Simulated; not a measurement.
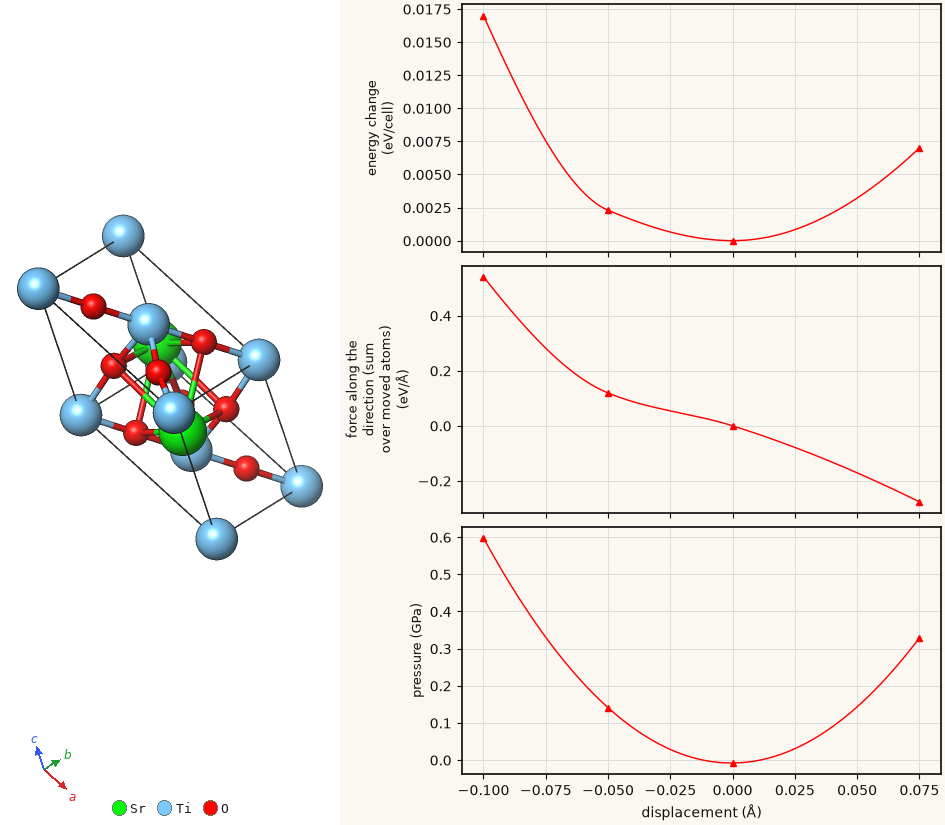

The figure shows the energy change, force along the direction (sum over moved atoms) and pressure against displacement for SrTiO₃, space group I4/mcm (No. 140). The cell is drawn beside the plot.

Starting cell:
```yaml
crystal:
  lattice:
    - [-2.77771, 2.77771, 3.94644]
    - [2.77771, -2.77771, 3.94644]
    - [2.77771, 2.77771, -3.94644]
  atoms:
    - { symbol: Sr, position: [0.75000, 0.25000, 0.50000] }
    - { symbol: Sr, position: [0.25000, 0.75000, 0.50000] }
    - { symbol: Ti, position: [0.00000, 0.00000, 0.00000] }
    - { symbol: Ti, position: [0.50000, 0.50000, 0.00000] }
    - { symbol: O, position: [0.25000, 0.25000, 0.00000] }
    - { symbol: O, position: [0.75000, 0.75000, 0.00000] }
    - { symbol: O, position: [0.72819, 0.22819, 0.95639] }
    - { symbol: O, position: [0.22819, 0.27181, 0.50000] }
    - { symbol: O, position: [0.27181, 0.77181, 0.04361] }
    - { symbol: O, position: [0.77181, 0.72819, 0.50000] }
```

Calculation: all atoms of one element of a crystal moved along a line, all else fixed, by plane-wave density functional theory with PAW datasets, free energies less that of the undisturbed cell, pressure positive in compression; scalar-relativistic. Level: PBE, no spin polarisation.

```json
{"setting": "wave cutoff", "value": "420 eV"}
{"setting": "k mesh", "value": "8×8×8"}
{"setting": "occupations", "value": "Gaussian"}
{"setting": "smearing width", "value": "0.05 eV"}
{"setting": "k shift", "value": "(0, 0, 0) (mesh steps)"}
{"setting": "start", "value": "relaxed"}
{"setting": "moved element", "value": "Ti"}
{"setting": "direction", "value": "(0.643, -0.7659, 0) (Cartesian unit vector)"}
```

Q: Is the given structure stable along this path?

A: Yes: the energy rises on both sides of the starting structure, which is therefore a minimum along this path.

Q: Read off the course of the force along the direction (sum over moved atoms).

A: It falls from 0.5412 eV/Å at displacement −0.100 Å to −0.2762 eV/Å at 0.075 Å, and changes sign near 0.000 Å.

Time and hardware: 4 of the runs behind this (PBE single point; inputs of 10 atoms) took 23 to 85 s of wall time each, on 2 threads of Intel Xeon at 2.5 GHz (Skylake/Cascade Lake). Launch command: `dft run input.yaml --threads 2 --pin off --max-ram 5120MiB --backend cpu --events-out ev --progress --plain --runs-dir out`. The hosts were shared, and the program was a development build.
